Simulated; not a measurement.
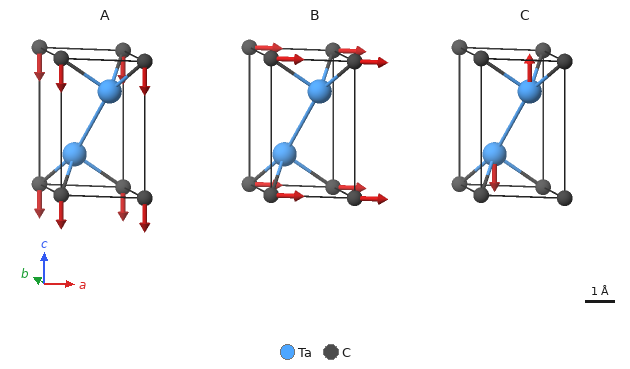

Modes of a crystal of Ta$_{2}$C, space group P-3m1 (No. 164), at the zone centre (one member of each degenerate set). The red arrows give the relative displacements of the atoms. Style: ball-and-stick. Shown: the cell of the calculation, slightly off an axis.

Theory: DFT PBEsol, scalar-relativistic, plane waves, PAW.

The frequencies depend somewhat on the k-mesh and the smearing.

> Which are infrared-active and which Raman-active?

A is A₂u, infrared-active by symmetry (647 cm⁻¹). B is E_u, infrared-active by symmetry (666 cm⁻¹). C is A₁g, Raman-active by symmetry (217 cm⁻¹). The crystal has a centre of inversion, so no mode is both. In a metal the free carriers screen the infrared response.

Cost: a run of the PBEsol phonon calculation behind this took 2.9 min of wall time on one thread of Intel Xeon Platinum 8488C (Sapphire Rapids), with a peak memory of 1.9 GiB. The host was shared, and the program was a development build.
